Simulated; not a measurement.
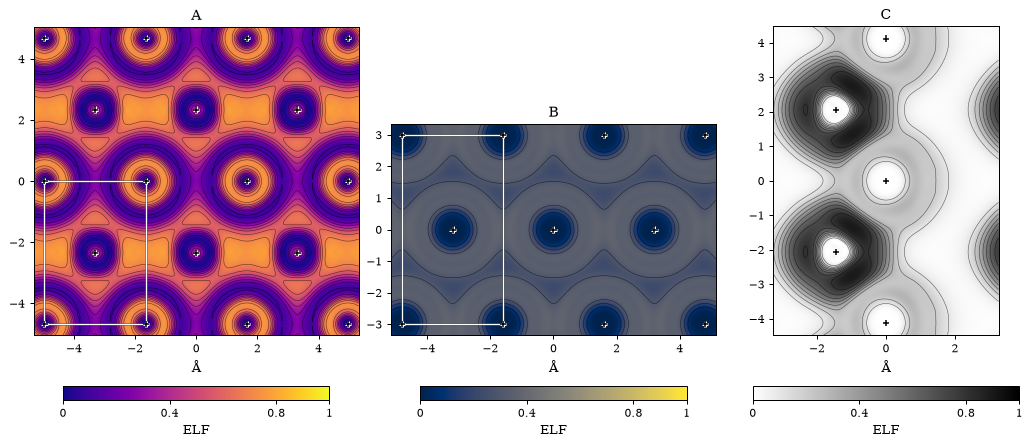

The ELF of 3 systems, each on a plane through atoms (crosses mark nuclei in the plane).

Computed with DFT LDA, scalar-relativistic, plane waves, PAW.

System 1: ScAl, the (011) plane of the conventional cell. Space group Pm-3m; a cell that goes back to a database of computed crystals (as listed there, or changed since), not necessarily the ambient phase.

System 2: InP, the (101) plane of the conventional cell. Space group F-43m.

System 3: Sn, the (011̄) plane of the conventional cell. Space group I4/mmm.

```
CELL_PARAMETERS angstrom
3.19915 0.00000 0.00000
0.00000 3.19915 0.00000
0.00000 0.00000 5.05117
ATOMIC_POSITIONS crystal
Sn 0.00000 0.00000 0.00000
Sn 0.50000 0.50000 0.50000
```

**Which map belongs to which system?**

Panel A is system 1, ScAl: the plane holds Sc and Al. Sc–Al (2.87 Å): the ELF peaks at about 0.60 in the valence shell of Al, 1.0 Å from its nucleus, and is about 0.25 at the midpoint (no shared electron pair shows on this line). Panel B is system 3, Sn: the plane holds Sn. Sn–Sn (3.20 Å): the ELF is about 0.35 at the midpoint. Panel C is system 2, InP: the plane holds In and P. In–P (2.52 Å): the ELF peaks at about 0.90 in the valence shell of P, 0.9 Å from its nucleus, and is about 0.55 at the midpoint.

Cost: 3 timed runs behind this (LDA cell relaxation) needed 13 to 81 s of wall time each, on one thread of various Arm Neoverse and Intel Xeon processors. Launch command of the longest: `dft run input.yaml --threads 1 --pin off --max-ram 3072MiB --backend cpu --events-out ev --progress --plain --runs-dir out`. The hosts were shared, so the times are rough. The program was a development build.
